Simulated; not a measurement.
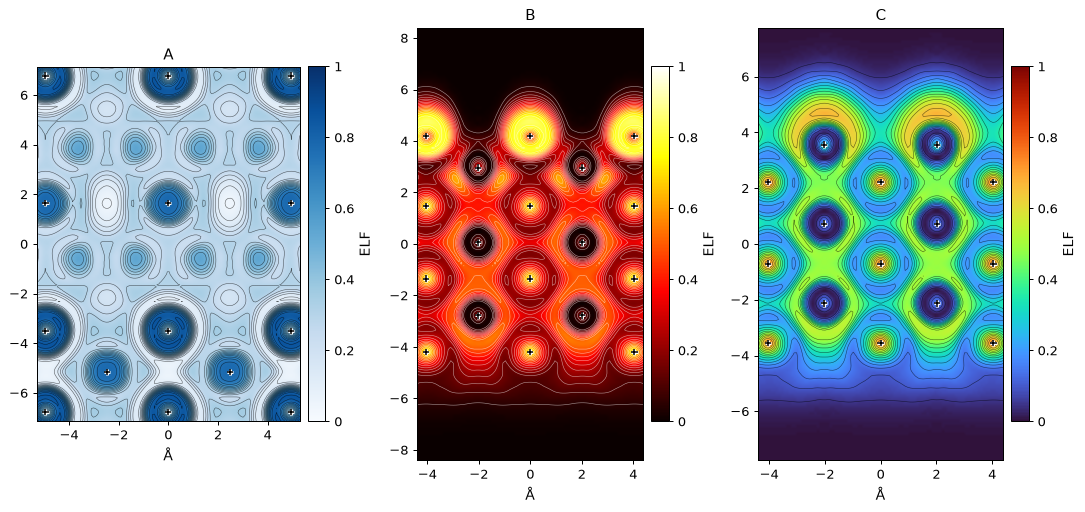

The electron localisation function of 3 systems, each on a plane through atoms (crosses mark nuclei in the plane).

Computed with DFT PBEsol, scalar-relativistic, plane waves, PAW.

System 1: Al$_{3}$Ni$_{3}$F (slab), the (110) plane of the calculation cell, a cut from vacuum to vacuum. Relaxed with some atoms held in place (force components of up to 1.1 eV/Å remain on those); computed without spin polarisation.

System 2: AlNi (slab), the (11̄0) plane of the calculation cell, a cut from vacuum to vacuum. Relaxed with some atoms held in place (force components of up to 1.0 eV/Å remain on those); computed without spin polarisation.

System 3: YRh$_{2}$, the (010) plane of the conventional cell. Space group R-3m; changed on purpose from its base cell (biaxial strain in the a-b plane, c and atoms relaxed: -6.0 %); computed pressure about 17 GPa in this cell; computed without spin polarisation.

Q: Match each panel to its system.

A: Panel A is system 3, YRh$_{2}$: the plane holds Y and Rh. Panel B is system 1, Al$_{3}$Ni$_{3}$F: the plane holds Ni, Al and F. Al–F (2.37 Å): the ELF is about 0.30 at the midpoint (no localised pair shows between them). Panel C is system 2, AlNi: the plane holds Ni and Al. Al–Ni (2.43 Å): the ELF is about 0.40 at the midpoint.

Wall-clock times: PBEsol relaxation (2 runs, 6 to 7 atoms), 55 to 83 s each on 2 threads; PBEsol cell relaxation (6 atoms), 1.8 min on one thread. They ran on various Arm Neoverse and Intel Xeon processors. The times give a sense of scale, and aren't a controlled comparison. The hosts were shared with other jobs. The program was a development build.
